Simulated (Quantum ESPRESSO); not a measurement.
# K: geometry relaxation (part 2 of 3)

The same run, continued: K (P-1, 2 atoms in the cell); Kohn-Sham DFT of a periodic cell, BLYP with D3(BJ), PseudoDojo 0.5 SR PBE stringent, no spin polarisation (Quantum ESPRESSO 7.5); cutoff 1006.82 eV, 4×4×2 k-mesh, fermi-dirac of 0.1 eV. The structure derives from a Materials Project entry.

Geometry of the input (Å; fractional positions):
```
0.0000  -3.3919  -3.3919
-3.3919  0.0000  -3.3919
3.3919  3.3919  -6.7837
K  0.5144  0.4697  0.4855
K  0.9856  0.0303  0.0145
```

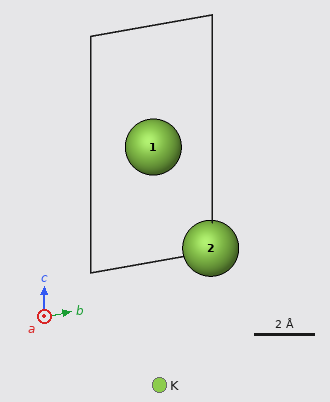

*The starting structure (spheres-only view of the cell of the calculation, set on other vectors, along the a axis; atoms are numbered from 1 in the order of the input). An atom can appear more than once, as a periodic image.*

### The program's output, continued
```
   -30.3312 -30.3295 -13.8603 -13.8492 -13.8322 -13.8302 -13.8247 -13.8198
     0.9644   1.4182   4.2915   4.4154   4.9170   5.4404   6.0457

          k =-0.0884-0.4419 0.0884 ( 11317 PWs)   bands (ev):

   -30.3311 -30.3295 -13.8605 -13.8500 -13.8321 -13.8295 -13.8245 -13.8199
     0.9644   1.4184   4.2846   4.4277   4.9266   5.4068   6.0627

          k = 0.1768 0.1768 0.5303 ( 11294 PWs)   bands (ev):

   -30.3301 -30.3287 -13.8635 -13.8613 -13.8480 -13.8331 -13.8307 -13.8253
     2.2013   2.2776   3.5104   3.5817   4.4217   4.8466   5.9593

          k =-0.1768 0.5303 0.1768 ( 11294 PWs)   bands (ev):

   -30.3299 -30.3289 -13.8640 -13.8622 -13.8450 -13.8340 -13.8314 -13.8254
     2.2221   2.2575   3.5408   3.5541   4.4625   4.7771   5.9745

          k = 0.3536 0.3536 0.3536 ( 11282 PWs)   bands (ev):

   -30.3302 -30.3286 -13.8702 -13.8702 -13.8394 -13.8360 -13.8238 -13.8221
     2.2236   2.6009   2.9205   3.3514   4.2394   5.7000   5.7888

          k =-0.3536 0.3536 0.3536 ( 11282 PWs)   bands (ev):

   -30.3301 -30.3287 -13.8709 -13.8708 -13.8388 -13.8351 -13.8242 -13.8220
     2.2226   2.6012   2.9206   3.3552   4.2505   5.6551   5.7963

          k =-0.1768 0.1768-0.1768 ( 11310 PWs)   bands (ev):

   -30.3314 -30.3292 -13.8650 -13.8482 -13.8353 -13.8298 -13.8195 -13.8187
     0.5905   2.2479   3.5521   4.5507   4.6960   5.9127   5.9524

          k = 0.1768-0.1768-0.1768 ( 11310 PWs)   bands (ev):

   -30.3316 -30.3291 -13.8667 -13.8449 -13.8359 -13.8305 -13.8201 -13.8182
     0.5902   2.2483   3.5414   4.5681   4.6706   5.8333   6.0152

          k = 0.0000 0.3536-0.3536 ( 11304 PWs)   bands (ev):

   -30.3311 -30.3295 -13.8623 -13.8453 -13.8357 -13.8268 -13.8242 -13.8223
     0.8110   1.6680   4.0804   4.5376   4.8806   5.5115   6.0385

          k = 0.3536 0.0000-0.3536 ( 11304 PWs)   bands (ev):

   -30.3312 -30.3295 -13.8592 -13.8470 -13.8366 -13.8276 -13.8253 -13.8209
     0.8113   1.6670   4.0964   4.5114   4.8863   5.4979   6.0317

          k = 0.0884 0.4419 0.6187 ( 11317 PWs)   bands (ev):

   -30.3299 -30.3289 -13.8642 -13.8578 -13.8462 -13.8372 -13.8317 -13.8249
     1.8035   2.9191   3.5041   3.7836   4.1170   4.8205   5.2784

          k =-0.6187 0.0884-0.4419 ( 11317 PWs)   bands (ev):

   -30.3299 -30.3288 -13.8649 -13.8597 -13.8447 -13.8355 -13.8326 -13.8246
     1.8035   2.9224   3.4970   3.7949   4.1021   4.8428   5.2599

          k =-0.4419-0.0884-0.6187 ( 11317 PWs)   bands (ev):

   -30.3301 -30.3287 -13.8619 -13.8574 -13.8506 -13.8359 -13.8328 -13.8233
     1.8035   2.9174   3.5091   3.7773   4.1102   4.8179   5.2979

          k =-0.0884 0.6187 0.4419 ( 11317 PWs)   bands (ev):

   -30.3298 -30.3290 -13.8643 -13.8588 -13.8450 -13.8362 -13.8315 -13.8261
     1.8039   2.9199   3.5007   3.7913   4.1105   4.8298   5.2669

          k = 0.4419-0.6187-0.0884 ( 11317 PWs)   bands (ev):

   -30.3301 -30.3287 -13.8612 -13.8573 -13.8512 -13.8360 -13.8324 -13.8239
     1.8039   2.9173   3.5061   3.7811   4.1067   4.8207   5.2929

          k =-0.0000 0.3536 0.3536 ( 11338 PWs)   bands (ev):

   -30.3302 -30.3286 -13.8593 -13.8552 -13.8516 -13.8388 -13.8350 -13.8219
     1.6562   3.4749   3.6595   3.6946   4.0788   4.5461   4.6351

          k =-0.3536 0.0000-0.3536 ( 11338 PWs)   bands (ev):

   -30.3301 -30.3287 -13.8618 -13.8544 -13.8502 -13.8406 -13.8329 -13.8221
     1.6560   3.4831   3.6651   3.6883   4.1114   4.5175   4.6240

          k = 0.1768 0.5303 0.1768 ( 11294 PWs)   bands (ev):

   -30.3300 -30.3288 -13.8640 -13.8592 -13.8486 -13.8346 -13.8306 -13.8250
     2.1719   2.3167   3.5134   3.5629   4.5806   4.6886   5.9457

          k =-0.1768 0.1768-0.5303 ( 11294 PWs)   bands (ev):

   -30.3298 -30.3290 -13.8661 -13.8611 -13.8413 -13.8347 -13.8310 -13.8277
     2.1722   2.3170   3.5181   3.5514   4.6118   4.6562   6.0607

     the Fermi energy is     2.0279 ev

!    total energy              =    -120.07942003 Ry
     estimated scf accuracy    <          3.6E-10 Ry
     smearing contrib. (-TS)   =      -0.00407518 Ry
     internal energy E=F+TS    =    -120.07534485 Ry

     The total energy is F=E-TS. E is the sum of the following terms:
     one-electron contribution =     -76.14745867 Ry
     hartree contribution      =      39.08125619 Ry
     xc contribution           =     -25.20847649 Ry
     ewald contribution        =     -57.76171524 Ry
     DFT-D3 Dispersion         =      -0.03895065 Ry

     convergence has been achieved in  10 iterations

     Forces acting on atoms (cartesian axes, Ry/au):

     atom    1 type  1   force =     0.00097754    0.00184520   -0.00208697
     atom    2 type  1   force =    -0.00097754   -0.00184520    0.00208697

     Total force =     0.004175     Total SCF correction =     0.000090

     BFGS Geometry Optimization
     Energy error            =      1.7E-05 Ry
     Gradient error          =      2.1E-03 Ry/Bohr

     number of scf cycles    =   1
     number of bfgs steps    =   0

     energy             new  =    -120.0794200302 Ry

     new trust radius        =       0.0029522513 bohr
     new conv_thr            =       0.0000000004 Ry

ATOMIC_POSITIONS (alat)
K                0.0112473954       -0.0202181090       -1.3826579367
K               -0.0112473954       -0.6868886727       -0.7386624085

     NEW-OLD atomic charge density approx. for the potential

     Self-consistent Calculation

[... 163 further cycles ...]
     iteration #  9     ecut=    74.00 Ry     beta= 0.90
     Davidson diagonalization with overlap
     ethr =  1.00E-13,  avg # of iterations =  2.0

     End of self-consistent calculation

          k = 0.0000 0.0000-0.0000 ( 11393 PWs)   bands (ev):

   -30.3317 -30.3289 -13.8694 -13.8233 -13.8233 -13.8156 -13.8156 -13.8154
    -0.0955   2.2258   2.6140   5.7443   5.7446   5.9145   5.9151

          k =-0.1768-0.1768 0.1768 ( 11326 PWs)   bands (ev):

   -30.3304 -30.3302 -13.8439 -13.8412 -13.8200 -13.8195 -13.8194 -13.8190
     0.5799   0.6026   4.5955   4.6382   5.9677   5.9765   5.9951

          k =-0.2652 0.0884-0.0884 ( 11333 PWs)   bands (ev):

   -30.3304 -30.3284 -13.8588 -13.8425 -13.8375 -13.8272 -13.8217 -13.8207
     0.5370   2.5590   3.2459   4.4044   4.9217   5.8425   5.9883

          k =-0.4419-0.0884 0.0884 ( 11317 PWs)   bands (ev):

   -30.3297 -30.3290 -13.8532 -13.8495 -13.8303 -13.8289 -13.8266 -13.8201
     0.9749   1.4016   4.3251   4.3854   4.9414   5.4321   6.0980

          k = 0.5303-0.1768 0.1768 ( 11294 PWs)   bands (ev):

   -30.3285 -30.3283 -13.8607 -13.8601 -13.8385 -13.8356 -13.8300 -13.8290
     2.2350   2.2483   3.5328   3.5462   4.5921   4.6568   6.0966

          k = 0.3536-0.3536 0.3536 ( 11282 PWs)   bands (ev):

   -30.3289 -30.3280 -13.8695 -13.8665 -13.8357 -13.8356 -13.8233 -13.8231
     2.2225   2.6166   2.9050   3.3482   4.2355   5.7424   5.7450

          k =-0.1768-0.1768-0.1768 ( 11310 PWs)   bands (ev):

   -30.3303 -30.3284 -13.8603 -13.8428 -13.8371 -13.8295 -13.8194 -13.8192
     0.5910   2.2421   3.5400   4.6111   4.6305   5.9770   5.9801

          k =-0.3536-0.3536 0.0000 ( 11304 PWs)   bands (ev):

   -30.3298 -30.3289 -13.8542 -13.8417 -13.8382 -13.8256 -13.8255 -13.8233
     0.8152   1.6571   4.0969   4.5418   4.8677   5.4995   6.1101

          k = 0.6187-0.4419 0.0884 ( 11317 PWs)   bands (ev):

   -30.3288 -30.3281 -13.8579 -13.8572 -13.8449 -13.8354 -13.8327 -13.8259
     1.8056   2.9126   3.5073   3.8018   4.0868   4.8237   5.2856

          k = 0.3536-0.3536 0.0000 ( 11338 PWs)   bands (ev):

   -30.3289 -30.3280 -13.8543 -13.8511 -13.8511 -13.8384 -13.8359 -13.8231
     1.6567   3.4850   3.6765   3.6779   4.0974   4.5401   4.6057

          k = 0.1768-0.5303 0.1768 ( 11294 PWs)   bands (ev):

   -30.3285 -30.3284 -13.8606 -13.8601 -13.8381 -13.8365 -13.8296 -13.8290
     2.2319   2.2514   3.5379   3.5420   4.6167   4.6295   6.0792

          k =-0.0884-0.0884-0.2652 ( 11333 PWs)   bands (ev):

   -30.3304 -30.3284 -13.8588 -13.8425 -13.8375 -13.8272 -13.8217 -13.8207
     0.5370   2.5591   3.2459   4.4044   4.9219   5.8410   5.9892

          k = 0.0884-0.2652-0.0884 ( 11333 PWs)   bands (ev):

   -30.3304 -30.3284 -13.8588 -13.8425 -13.8375 -13.8272 -13.8217 -13.8207
     0.5370   2.5591   3.2459   4.4044   4.9217   5.8402   5.9887

          k = 0.0884 0.0884-0.4419 ( 11317 PWs)   bands (ev):

   -30.3297 -30.3290 -13.8531 -13.8496 -13.8303 -13.8289 -13.8266 -13.8201
     0.9749   1.4016   4.3238   4.3868   4.9422   5.4311   6.0949

          k =-0.0884-0.4419 0.0884 ( 11317 PWs)   bands (ev):

   -30.3297 -30.3290 -13.8531 -13.8495 -13.8303 -13.8289 -13.8266 -13.8201
     0.9749   1.4017   4.3242   4.3864   4.9419   5.4307   6.0964

          k = 0.1768 0.1768 0.5303 ( 11294 PWs)   bands (ev):

   -30.3285 -30.3284 -13.8606 -13.8602 -13.8374 -13.8367 -13.8298 -13.8291
     2.2382   2.2451   3.5323   3.5470   4.6172   4.6308   6.0930

          k =-0.1768 0.5303 0.1768 ( 11294 PWs)   bands (ev):

   -30.3285 -30.3284 -13.8606 -13.8602 -13.8373 -13.8369 -13.8298 -13.8290
     2.2412   2.2422   3.5364   3.5428   4.6095   4.6383   6.0932

          k = 0.3536 0.3536 0.3536 ( 11282 PWs)   bands (ev):

   -30.3289 -30.3280 -13.8696 -13.8665 -13.8357 -13.8355 -13.8233 -13.8231
     2.2226   2.6166   2.9051   3.3483   4.2360   5.7424   5.7437

          k =-0.3536 0.3536 0.3536 ( 11282 PWs)   bands (ev):

   -30.3289 -30.3280 -13.8695 -13.8666 -13.8357 -13.8355 -13.8233 -13.8231
     2.2225   2.6166   2.9050   3.3483   4.2360   5.7418   5.7439

          k =-0.1768 0.1768-0.1768 ( 11310 PWs)   bands (ev):

   -30.3303 -30.3284 -13.8603 -13.8427 -13.8372 -13.8295 -13.8194 -13.8193
     0.5910   2.2421   3.5398   4.6142   4.6272   5.9792   5.9814

          k = 0.1768-0.1768-0.1768 ( 11310 PWs)   bands (ev):

   -30.3303 -30.3284 -13.8603 -13.8428 -13.8372 -13.8295 -13.8194 -13.8192
     0.5910   2.2421   3.5399   4.6121   4.6295   5.9761   5.9812

          k = 0.0000 0.3536-0.3536 ( 11304 PWs)   bands (ev):

   -30.3298 -30.3289 -13.8542 -13.8417 -13.8382 -13.8257 -13.8255 -13.8232
     0.8152   1.6571   4.0973   4.5411   4.8677   5.5000   6.1206

          k = 0.3536 0.0000-0.3536 ( 11304 PWs)   bands (ev):

   -30.3298 -30.3289 -13.8542 -13.8417 -13.8382 -13.8257 -13.8255 -13.8232
     0.8152   1.6571   4.0970   4.5416   4.8678   5.4994   6.1097

          k = 0.0884 0.4419 0.6187 ( 11317 PWs)   bands (ev):

   -30.3288 -30.3281 -13.8578 -13.8573 -13.8449 -13.8354 -13.8327 -13.8259
     1.8056   2.9126   3.5072   3.8020   4.0866   4.8239   5.2853

          k =-0.6187 0.0884-0.4419 ( 11317 PWs)   bands (ev):

   -30.3288 -30.3281 -13.8579 -13.8572 -13.8449 -13.8353 -13.8327 -13.8258
     1.8056   2.9126   3.5074   3.8018   4.0868   4.8236   5.2857

          k =-0.4419-0.0884-0.6187 ( 11317 PWs)   bands (ev):

   -30.3288 -30.3281 -13.8578 -13.8573 -13.8448 -13.8353 -13.8327 -13.8259
     1.8056   2.9126   3.5072   3.8022   4.0865   4.8242   5.2851

          k =-0.0884 0.6187 0.4419 ( 11317 PWs)   bands (ev):

   -30.3288 -30.3281 -13.8578 -13.8573 -13.8449 -13.8354 -13.8327 -13.8259
     1.8056   2.9126   3.5073   3.8020   4.0866   4.8238   5.2855

          k = 0.4419-0.6187-0.0884 ( 11317 PWs)   bands (ev):

   -30.3288 -30.3281 -13.8579 -13.8573 -13.8448 -13.8353 -13.8327 -13.8259
     1.8056   2.9126   3.5072   3.8022   4.0865   4.8241   5.2852

          k =-0.0000 0.3536 0.3536 ( 11338 PWs)   bands (ev):

   -30.3289 -30.3280 -13.8544 -13.8512 -13.8509 -13.8383 -13.8359 -13.8232
     1.6567   3.4852   3.6762   3.6782   4.0979   4.5405   4.6049

          k =-0.3536 0.0000-0.3536 ( 11338 PWs)   bands (ev):

   -30.3289 -30.3280 -13.8543 -13.8512 -13.8510 -13.8385 -13.8358 -13.8231
     1.6567   3.4851   3.6763   3.6781   4.0976   4.5398   4.6057

          k = 0.1768 0.5303 0.1768 ( 11294 PWs)   bands (ev):

   -30.3284 -30.3284 -13.8604 -13.8604 -13.8374 -13.8370 -13.8294 -13.8293
     2.2318   2.2515   3.5352   3.5447   4.6221   4.6238   6.0826

          k =-0.1768 0.1768-0.5303 ( 11294 PWs)   bands (ev):

   -30.3285 -30.3284 -13.8605 -13.8602 -13.8379 -13.8366 -13.8295 -13.8291
     2.2319   2.2515   3.5398   3.5400   4.6183   4.6279   6.0851

     the Fermi energy is     2.0316 ev

!    total energy              =    -120.08022575 Ry
     estimated scf accuracy    <          2.0E-12 Ry
     smearing contrib. (-TS)   =      -0.00408133 Ry
     internal energy E=F+TS    =    -120.07614443 Ry

     The total energy is F=E-TS. E is the sum of the following terms:
     one-electron contribution =     -75.80270336 Ry
     hartree contribution      =      38.90870147 Ry
     xc contribution           =     -25.20706991 Ry
     ewald contribution        =     -57.93604807 Ry
     DFT-D3 Dispersion         =      -0.03902456 Ry

     convergence has been achieved in   9 iterations

     Forces acting on atoms (cartesian axes, Ry/au):

     atom    1 type  1   force =    -0.00028684   -0.00019250    0.00015238
     atom    2 type  1   force =     0.00028684    0.00019250   -0.00015238

     Total force =     0.000534     Total SCF correction =     0.000006
     Energy error            =      2.4E-05 Ry
     Gradient error          =      2.9E-04 Ry/Bohr

     number of scf cycles    =  21
     number of bfgs steps    =  20

     energy             old  =    -120.0802019774 Ry
     energy             new  =    -120.0802257545 Ry

     CASE: energy            _new < energy            _old

     new trust radius        =       0.0417893041 bohr
     new conv_thr            =            4.0E-12 Ry

ATOMIC_POSITIONS (alat)
K                0.0009547625        0.0015386550       -1.4158334358
K               -0.0009547625       -0.7086454367       -0.7054869094

     NEW-OLD atomic charge density approx. for the potential

     Self-consistent Calculation

     iteration #  1     ecut=    74.00 Ry     beta= 0.90
     Davidson diagonalization with overlap
     ethr =  1.00E-06,  avg # of iterations =  7.9

     Threshold (ethr) on eigenvalues was too large:
     Diagonalizing with lowered threshold

     Davidson diagonalization with overlap
     ethr =  9.10E-09,  avg # of iterations =  4.2

     total energy              =    -120.08023344 Ry
     estimated scf accuracy    <       0.00000146 Ry

     iteration #  2     ecut=    74.00 Ry     beta= 0.90
     Davidson diagonalization with overlap
     ethr =  8.10E-09,  avg # of iterations =  2.8

     total energy              =    -120.08023346 Ry
     estimated scf accuracy    <       0.00000261 Ry

     iteration #  3     ecut=    74.00 Ry     beta= 0.90
     Davidson diagonalization with overlap
     ethr =  8.10E-09,  avg # of iterations =  2.0

     total energy              =    -120.08023399 Ry
     estimated scf accuracy    <       0.00000010 Ry

     iteration #  4     ecut=    74.00 Ry     beta= 0.90
     Davidson diagonalization with overlap
     ethr =  5.78E-10,  avg # of iterations =  2.0

     total energy              =    -120.08023402 Ry
     estimated scf accuracy    <          5.8E-09 Ry

     iteration #  5     ecut=    74.00 Ry     beta= 0.90
     Davidson diagonalization with overlap
     ethr =  3.25E-11,  avg # of iterations =  3.4

     total energy              =    -120.08023402 Ry
     estimated scf accuracy    <          7.6E-10 Ry

     iteration #  6     ecut=    74.00 Ry     beta= 0.90
     Davidson diagonalization with overlap
     ethr =  4.21E-12,  avg # of iterations =  3.3

     total energy              =    -120.08023402 Ry
     estimated scf accuracy    <          3.4E-11 Ry

     iteration #  7     ecut=    74.00 Ry     beta= 0.90
     Davidson diagonalization with overlap
     ethr =  1.88E-13,  avg # of iterations =  4.8

     total energy              =    -120.08023402 Ry
     estimated scf accuracy    <          3.3E-11 Ry

     iteration #  8     ecut=    74.00 Ry     beta= 0.90
     Davidson diagonalization with overlap
     ethr =  1.81E-13,  avg # of iterations =  3.0

     total energy              =    -120.08023402 Ry
     estimated scf accuracy    <          2.2E-11 Ry

     iteration #  9     ecut=    74.00 Ry     beta= 0.90
     Davidson diagonalization with overlap
     ethr =  1.21E-13,  avg # of iterations =  2.0

     End of self-consistent calculation

          k = 0.0000 0.0000-0.0000 ( 11393 PWs)   bands (ev):

   -30.3317 -30.3289 -13.8694 -13.8233 -13.8233 -13.8156 -13.8156 -13.8154
    -0.0955   2.2258   2.6139   5.7443   5.7443   5.9142   5.9148
```

Cost: the BLYP+D3(BJ) relaxation behind this (2 atoms in its input) needed 15 min of wall time on one thread of Intel Xeon 6975P-C (Granite Rapids). Launch command: `OMP_NUM_THREADS=1 pw.x -in pw.in > pw.out`. The host was shared with other jobs.
